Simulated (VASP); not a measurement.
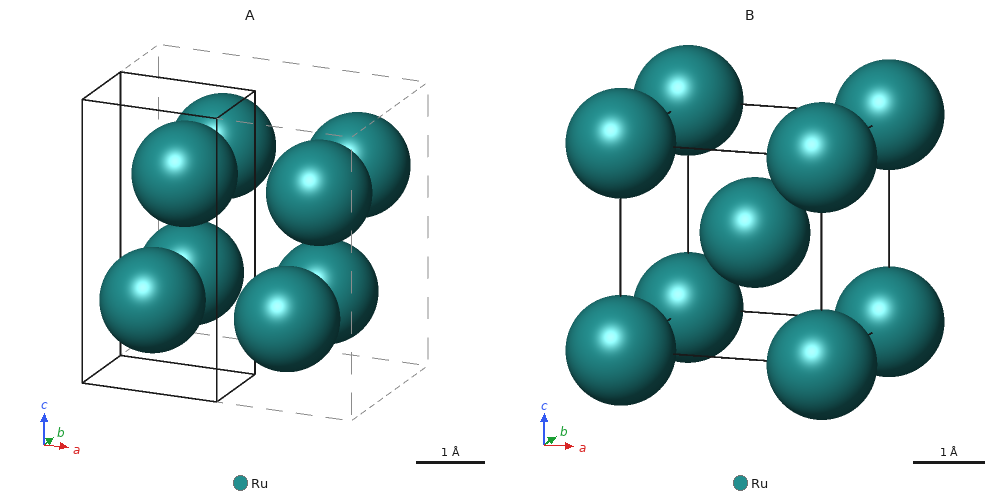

Two structures of Ru, each relaxed (cell and atoms) at zero pressure; conventional cells in solid outline, small ones repeated, each panel with its own scale. Alike in all runs: VASP 6.6.1; functional PBEsol; VASP's PAW PBE potentials, release 64 (Ru_pv); cutoff 300 eV; occupations gaussian, width 0.1 eV; no spin polarisation; no spin-orbit coupling.

Question: Give the type and space group of each panel.

Answer: A: hexagonal close-packed (Mg type), P6₃/mmc; B: body-centred cubic (W type), Im-3m.

Question: Which of these is lowest in energy, and how far above it do the others lie?

Answer: A, then B (+668 meV/atom), static energies at zero smearing.

Question: Collect the results in a table.

Answer:
| panel | space group | E − E(lowest) (meV/atom) | volume (Å³/atom) |
| --- | --- | --- | --- |
| A | P6₃/mmc | 0 | 13.3 |
| B | Im-3m | 668 | 13.7 |

The starts are database entries or structure types tried for this composition, and the most stable form need not be among them.

Run times: of two timed runs behind this (PBEsol cell relaxation), the shorter took 18 s of wall time and the longer 67 s, on one MPI rank of Intel Xeon 6975P-C (Granite Rapids) or Intel Xeon Platinum 8488C (Sapphire Rapids). Launch command: `mpirun -np 1 vasp_std > vasp.out`. The hosts were shared with other jobs, which can slow a run.
